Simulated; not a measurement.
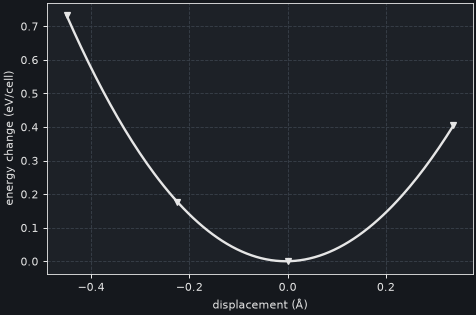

The picture above shows the energy change against displacement for Rh, space group P6_3/mmc (No. 194).

Structure:
```
CELL_PARAMETERS angstrom
2.67543 0.00000 0.00000
-1.33772 2.31699 0.00000
0.00000 0.00000 8.72714
ATOMIC_POSITIONS crystal
Rh 0.00000 0.00000 0.00000
Rh 0.33333 0.66667 0.25000
Rh 0.00000 0.00000 0.50000
Rh 0.66667 0.33333 0.75000
```

Calculation: one atom of a crystal moved along a line, all else fixed, by plane-wave density functional theory with PAW datasets, free energies less that of the undisturbed cell, pressure positive in compression; scalar-relativistic. Level: PBEsol, no spin polarisation.

- wave cutoff: 420 eV
- k mesh: 24×24×6
- occupations: Gaussian
- smearing width: 0.15 eV
- k shift: (0, 0, 0) (mesh steps)
- start: relaxed
- moved atom: 1
- direction: (0, −0.8168, 0.5769) (Cartesian unit vector)

From this curve and the settings, what does the calculation give for the force along the direction (sum over moved atoms) and pressure at the same points?

The force along the direction (sum over moved atoms) falls from 3.41 eV/Å at displacement −0.4500 Å to −2.45 eV/Å at 0.3375 Å, and changes sign near 0.00 Å. The pressure goes from 8.382 GPa at displacement −0.4500 Å to 4.752 GPa at 0.3375 Å, not monotonically, with a low of 0.090 GPa at 0.0000 Å.

```csv
displacement (Å),force along the direction (sum over moved atoms) (eV/Å),pressure (GPa)
-0.4500,3.41,8.382
-0.2250,1.59,2.163
0.0000,0.00,0.090
0.3375,-2.45,4.752
```

Timing: 4 of the runs behind this (PBEsol single point; inputs of 4 atoms) took 40 s to 5.4 min of wall time each, on one thread of Intel Xeon at 2.5 GHz (Skylake/Cascade Lake). Launch command: `dft run input.yaml --threads 1 --pin off --max-ram 2560MiB --backend cpu --events-out ev --progress --plain --runs-dir out`. The hosts were shared, so the times are rough. The program was a development build.
